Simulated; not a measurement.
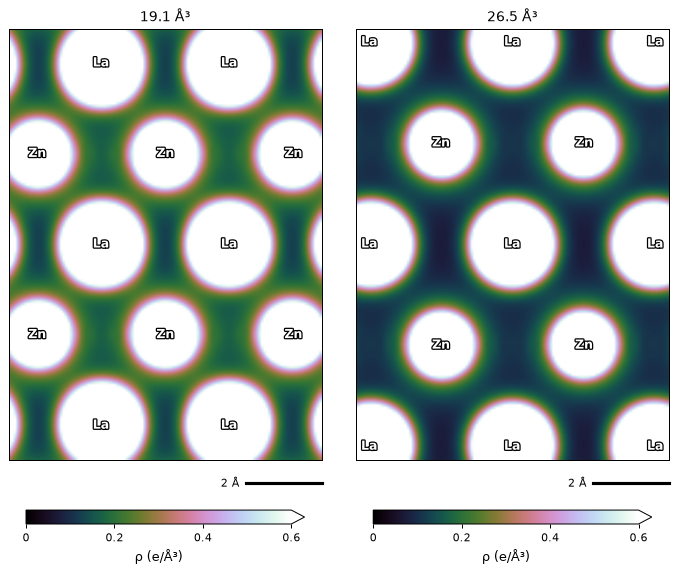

LaZn. The valence electron density of cells scaled evenly to different volumes (given per atom above each panel), on the (101̄) plane of each (indices in the axes of the cell below), at one length scale and on one colour scale.

These are results of Kohn-Sham DFT of a periodic cell, r2SCAN, built-in PAW, not measurements.

Core electrons are frozen (PAW), and the valence fields are smoothed inside the atomic spheres.

The largest cell:

```yaml
crystal:
  lattice:
    - [3.75801, 0.00000, 0.00000]
    - [0.00000, 3.75801, 0.00000]
    - [0.00000, 0.00000, 3.75801]
  atoms:
    - { symbol: La, position: [0.50000, 0.50000, 0.50000] }
    - { symbol: Zn, position: [0.00000, 0.00000, 0.00000] }
```

| volume (Å³/atom) | La–Zn contact in the plane (Å) | ρ at its midpoint (e/Å³) | pressure (GPa) | 
| --- | --- | --- | --- |
| 19.08 | 2.916 | 0.242 | 30.0 | 
| 24.35 | 3.162 | ? | ? | 
| 26.54 | 3.255 | 0.136 | 0.0 | 

Question: What values belong in the row with question marks?

Answer: Over the known rows ln ρ falls by 1.70 per Å of La–Zn distance (the line through the two), which gives 0.159 e/Å³ at 3.162 Å; the calculation gives 0.157 e/Å³. For the pressure, a straight line in volume between the neighbouring rows gives 8.8 GPa; the calculation gives 5.0, lower because pressure rises ever faster on compression.

Timing: 3 timed runs behind this (r2SCAN cell relaxation; inputs of 2 atoms) took 11 to 13 s of wall time each, on 2 threads of Arm Neoverse V1. Launch command: `dft run input.yaml --threads 2 --pin off --max-ram 5632MiB --backend cpu --events-out ev --progress --plain --runs-dir out`. The hosts were shared, and the program was a development build.
